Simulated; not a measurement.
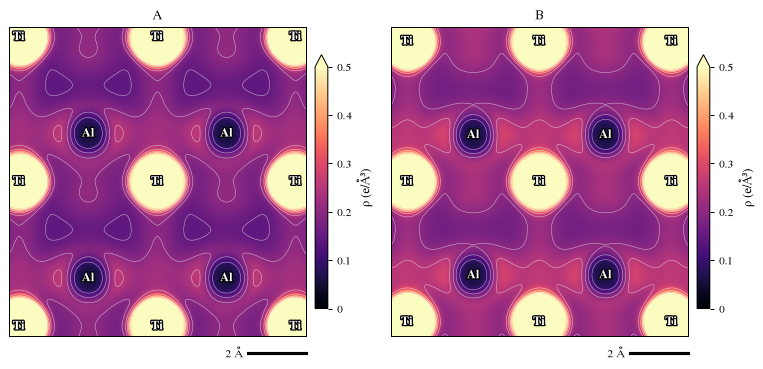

TiAl. The valence electron density of two cells that differ in size and shape, on the (110) plane of each (indices in the axes of the calculation cell), at one length scale and on one colour scale; one has 15.2 and the other 16.9 Å³ an atom.

These are results of DFT r2SCAN, scalar-relativistic, plane waves, PAW, not measurements.

The density is the valence pseudo-density of a PAW calculation; it isn't the true density close to the nuclei.

### Which panel shows the smaller cell, and what does the compression change?

Panel B is the smaller cell, by 10 % in volume. From the larger cell to the smaller, the shortest Ti–Al contact goes from 2.89 to 2.78 Å, and the density at its midpoint from 0.2 to 0.22 e/Å³; the pressure goes from −2.8 to 11 GPa.

Run times: of two timed runs behind this (r2SCAN single point; inputs of 2 atoms), the shorter took 38 s of wall time and the longer 42 s, on one thread of Intel Xeon at 2.5 GHz (Skylake/Cascade Lake). The hosts were shared, and the program was a development build.
